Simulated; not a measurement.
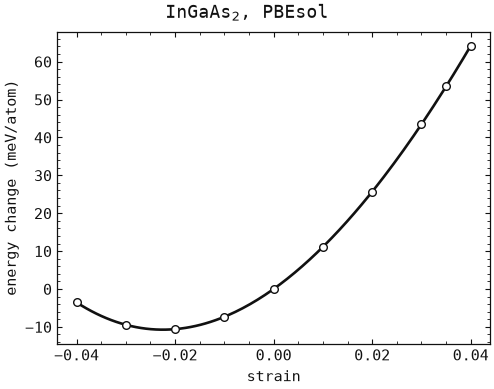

The picture above shows the energy change against strain for InGaAs₂, space group P-4m2 (No. 115).

Starting cell:
```xyz
4
Lattice="4.2250 0.0000 0.0000 0.0000 4.2250 0.0000 0.0000 0.0000 5.9621" Properties=species:S:1:pos:R:3 pbc="T T T"
In    0.0000    0.0000    2.9811
Ga    2.1125    2.1125    0.0000
As    2.1125    0.0000    4.5818
As    0.0000    2.1125    1.3804
```

Calculation: homogeneous strain of a crystal along one Voigt pattern with engineering shear, fractional coordinates fixed, by plane-wave density functional theory with PAW datasets, free energies less that of the undisturbed cell, pressure positive in compression; scalar-relativistic. Level: PBEsol, no spin polarisation.

- wave cutoff: 420 eV
- k mesh: 12×12×8
- occupations: Gaussian
- smearing width: 0.15 eV
- k shift: (0, 0, 0) (mesh steps)
- start: as given
- strain pattern: (1, 1, 0, 0, 0, 0) (xx yy zz yz xz xy with engineering shear)

From this curve and the settings, what does the calculation give for the tensile stress summed over the strain pattern and pressure at the same points?

The tensile stress summed over the strain pattern rises from −5.3 GPa at strain −0.040 to 12.8 GPa at 0.040, and changes sign near −0.022. The pressure falls from 2.160 GPa at strain −0.040 to −5.777 GPa at 0.040, and changes sign near −0.024.

| strain | tensile stress summed over the strain pattern (GPa) | pressure (GPa) |
| --- | --- | --- |
| −0.040 | −5.3 | 2.160 |
| −0.030 | −2.2 | 0.764 |
| −0.020 | 0.7 | −0.498 |
| −0.010 | 3.3 | −1.635 |
| 0.000 | 5.6 | −2.658 |
| 0.010 | 7.7 | −3.575 |
| 0.020 | 9.6 | −4.395 |
| 0.030 | 11.3 | −5.127 |
| 0.035 | 12.1 | −5.461 |
| 0.040 | 12.8 | −5.777 |

Limits of the calculation: reference crystal is not relaxed.

Run times: 10 of the runs behind this (PBEsol single point; inputs of 4 atoms) needed 14 to 54 s of wall time each (median 42 s), on 1 to 2 threads of Intel Xeon Platinum 8488C (Sapphire Rapids) or Intel Xeon at 2.7 GHz. Launch command of the longest: `dft run input.yaml --threads 1 --pin off --max-ram 2560MiB --backend cpu --events-out ev --progress --plain --runs-dir out`. The hosts were shared with other jobs. The program was a development build.
